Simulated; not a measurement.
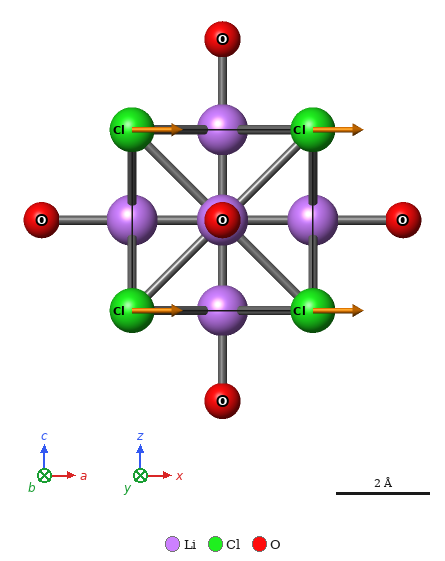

Energy scan for a crystal of Li3ClO (Pm-3m), in which the whole Cl sublattice is shifted rigidly, along Cartesian [1 0 0], all else fixed. The picture shows the reference cell. The orange arrows give the direction of positive displacement. A ball-and-stick model of the cell of the calculation, seen along the b axis.

All numbers below come from DFT LDA, scalar-relativistic, plane waves, PAW. Set-up: plane-wave cutoff 420 eV; k-point mesh 6 × 6 × 6; occupations gaussian; smearing width 0.05 eV; no spin polarisation. Energies (free energies at the smearing named) are counted from the cell as listed in its source, which wasn't relaxed.

Input file:
```yaml
crystal:
  lattice:
    - [3.908337, 0.0, 0.0]
    - [0.0, 3.908337, 0.0]
    - [0.0, 0.0, 3.908337]
  atoms:
    - { symbol: Li, position: [0.0, 0.5, 0.5] }
    - { symbol: Li, position: [0.5, 0.0, 0.5] }
    - { symbol: Li, position: [0.5, 0.5, 0.0] }
    - { symbol: Cl, position: [0.0, 0.0, 0.0] }
    - { symbol: O, position: [0.5, 0.5, 0.5] }
basis:
  ecutwfc: 420
kpoints:
  mp_grid: { grid: [6, 6, 6] }
hamiltonian:
  xc: lda
scf:
  occupations: { method: gaussian, width: 0.05 }
output:
  forces: true
  stress: true
  eigenvalues: true
```

Q: Give the energy at each point (the displacement: −0.3000, −0.2250, −0.1500, −0.0750, 0.0000, 0.0375, 0.0750, 0.1125, 0.1500, 0.1875, 0.2250, 0.2625, 0.3000 Å).

A:
| displacement (Å) | ΔE (meV/cell) |
| --- | --- |
| −0.3000 | 65.8 |
| −0.2250 | 36.4 |
| −0.1500 | 16.0 |
| −0.0750 | 4.0 |
| 0.0000 | 0.0 |
| 0.0375 | 1.0 |
| 0.0750 | 4.0 |
| 0.1125 | 9.0 |
| 0.1500 | 16.0 |
| 0.1875 | 25.1 |
| 0.2250 | 36.4 |
| 0.2625 | 50.0 |
| 0.3000 | 65.8 |

Points that are alike by symmetry were computed once.

The lowest computed point lies at the displacement 0.00 Å (0.0 meV/cell). The end points stand at 65.8 meV/cell (−0.30 Å) and 65.8 meV/cell (0.30 Å). The curvature at zero is about 1.4 eV/Å² per cell. The well is symmetric. The distortion takes the space group from Pm-3m to P4mm.

As a plot (hollow markers are points alike by symmetry):

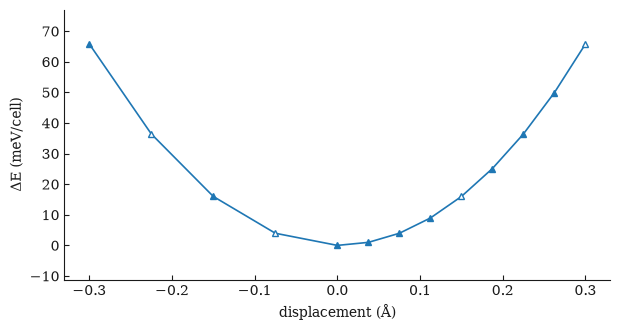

Cost: 9 of the runs behind this (LDA single point; inputs of 5 atoms) took 1.1 to 3 s of wall time each (median 3 s), on one thread (processor not recorded). The program was a development build.
